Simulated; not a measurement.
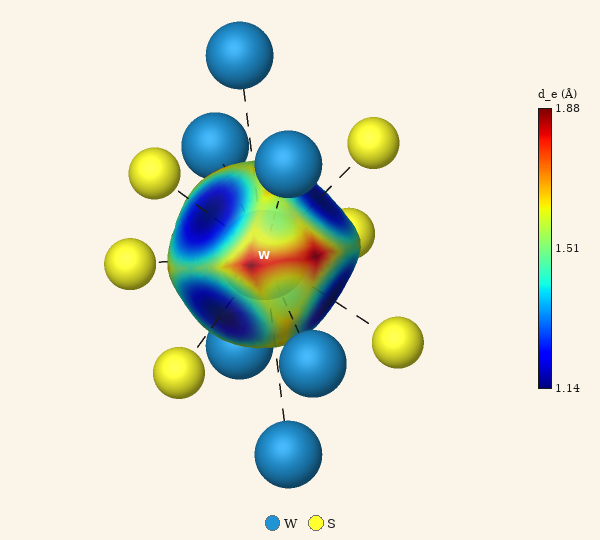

Hirshfeld surface computed for one W atom in WS2 in space group P6_3/mmc, coloured by d_e. Dashed lines lead to the closest neighbours outside.

The surface is where the fragment's share of the procrystal density (the sum of the densities of spherically averaged neutral Hartree-Fock atoms) equals one half. d_i and d_e are the distances from the surface to the nearest nucleus inside and outside. From Rb on the atoms have core potentials, so only their outer electrons count.

Source of the atomic positions: the end point of a relaxation at a target pressure of 60 GPa with DFT PBEsol, scalar-relativistic, plane waves, PAW.

```
W S
1.0
     2.86390    0.00000    0.00000
    -1.43195    2.48021    0.00000
     0.00000    0.00000   10.41234
W S
2 4
Cartesian
  0.0000 1.6535 2.6031
  1.4320 0.8267 7.8093
  0.0000 1.6535 6.2073
  1.4320 0.8267 1.0012
  0.0000 1.6535 9.4112
  1.4320 0.8267 4.2050
```

What is the shortest distance from the fragment to an atom outside it?

Answer. W–S, 2.30 Å.

How is the surface shared among contacts (nearest atom inside ··· nearest atom outside)?

Answer. W···S 81 %, W···W 19 %. The surface faces 12 neighbours with more than 2 % of its area each: 6 W + 6 S.

Give the size and shape of the surface.

Answer. It encloses about 9.2 Å³, has an area of about 22 Å² and a globularity of 0.98 (1 for a sphere).

Run time: the run behind this (6 atoms in its input) took 70 s of wall time on one thread (processor not recorded). The program was a development build.
